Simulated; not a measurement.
**LiZr16O32 (cell with a defect): density, localisation and related maps**

LiZr16O32 (cell with a defect), 49 atoms, a = 8.51 Å, b = 8.51 Å, c = 9.52 Å, α = 108.29°, β = 110.91°, γ = 104.48°.

The program warned that a starting moment wasn't kept; spin-polarised, but the moments vanished.

Level of theory: DFT PBEsol, scalar-relativistic, plane waves, PAW.

In a PAW calculation such maps are meaningful between the atoms, not at the nuclei.

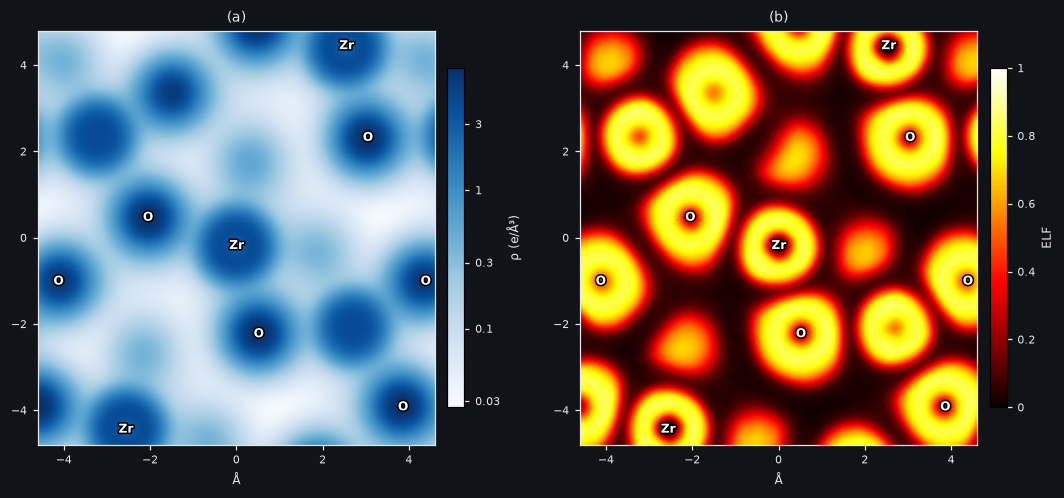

Figure 1. (a) valence charge density (pseudo); (b) ELF on the (010) plane of the calculation cell.

Question: What do the fields say about this system?

Answer: The plane passes through Zr and O nuclei.
Atoms just off the plane (Zr, 0.3 Å away, O, 0.3 Å away and Li, 0.9 Å away) can leave unmarked features too.
Zr–O (2.11 Å): the density is about 0.66 e/Å³ at the midpoint; the ELF peaks at about 0.80 in the valence shell of O, 0.6 Å from its nucleus, and drops to about 0.20 between the two atoms (no shared electron pair shows on this line).
Zr–O (2.16 Å): the density is about 0.58 e/Å³ at the midpoint; the ELF peaks at about 0.85 in the valence shell of O, 0.6 Å from its nucleus, and drops to about 0.20 between the two atoms; no shared electron pair shows on this line.
Zr–O (2.18 Å): ρ is about 0.55 e/Å³ halfway; the ELF peaks at about 0.85 in the valence shell of O, 0.6 Å from its nucleus, and drops to about 0.20 between the two atoms: no shared electron pair shows on this line.
Between the atoms the lowest density in this plane is 0.03 e/Å³.
The features right at Zr lie inside the PAW spheres, where the map follows smoothed inner orbitals and isn't to be read closely.

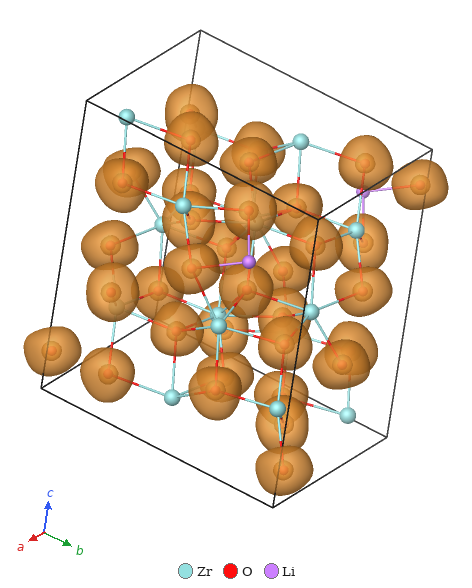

Figure 2. Isosurface of the ELF at 0.65 (orange), seen slightly off an axis. Core shells and regions of very low density are left out. Sticks mark near contacts.

Question: Describe the localisation domains.

Answer: The surface consists of 32 regions wrapped around O (the valence shell of each), counted in one cell of 49 atoms. Regions shared between cells count once. Along the contacts the grid gives the following. Li–O (1.91 Å): the ELF peaks at about 0.85 in the valence shell of O, 0.6 Å from its nucleus, and is about 0.55 at the midpoint. Zr–O (2.04 Å): the ELF peaks at about 0.85 in the valence shell of O, 0.6 Å from its nucleus, and drops to about 0.25 between the two atoms (no shared electron pair shows on this line).

Question: Does the calculation make it a metal, or give it a gap?

Answer: It has no gap at the Fermi level at this level of theory.

Run time: the PBEsol relaxation behind this (49 atoms in its input) took 4.6 min of wall time on 4 threads of virtual AMD Turin (Zen 5), with a peak memory of 3.1 GiB. The command was `dft run input.yaml --threads 4 --pin off --max-ram 10240MiB --backend cpu --events-out ev --progress --plain --runs-dir out`. The host was shared, so the time is rough. The program was a development build.
